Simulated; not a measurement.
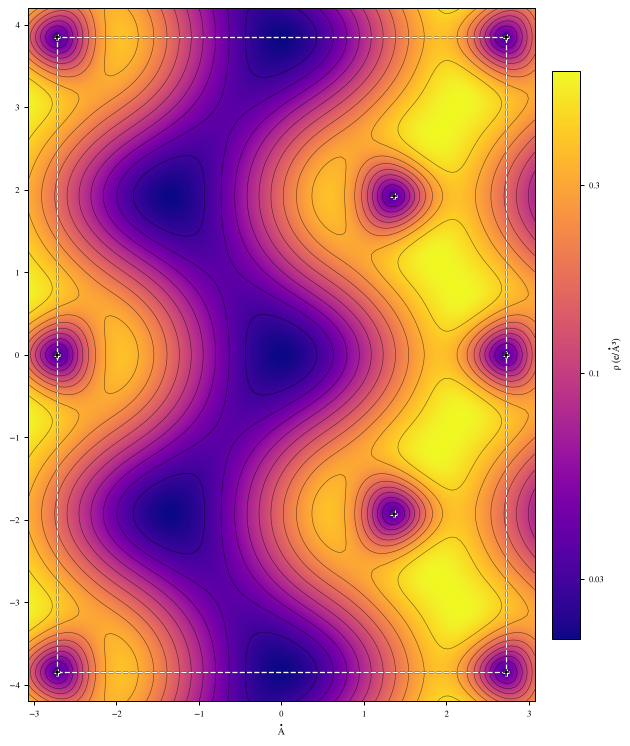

The valence charge density (pseudo) on a plane through atoms (crosses mark nuclei in the plane).

These are results of DFT r2SCAN, scalar-relativistic, plane waves, PAW, not measurements.

Candidates:
A. Hf₂Si, a = 6.56 Å, b = 6.56 Å, c = 5.17 Å, α = 90.00°, β = 90.00°, γ = 90.00°. Space group I4/mcm; a cell that goes back to a database of computed crystals (as listed there, or changed since), not necessarily the ambient phase.
B. Si, a = 5.44 Å, b = 5.44 Å, c = 5.44 Å, α = 90.00°, β = 90.00°, γ = 90.00°. Space group Fd-3m.
C. Zr₂Si, a = 6.63 Å, b = 6.63 Å, c = 5.29 Å, α = 90.00°, β = 90.00°, γ = 90.00°. Space group I4/mcm; a cell that goes back to a database of computed crystals (as listed there, or changed since), not necessarily the ambient phase.

Which system is this?

Candidate B: Si on the (101) plane of the conventional cell, which holds Si. Si–Si (2.36 Å): ρ is about 0.58 e/Å³ halfway.

Time and hardware: 3 timed runs behind this (inputs of 2 to 12 atoms) took 6.3 s to 12 min of wall time each, on 1 to 2 threads of Intel Xeon 6975P-C (Granite Rapids) or Intel Xeon at 2.5 GHz (Skylake/Cascade Lake). The hosts were shared with other jobs. The program was a development build.
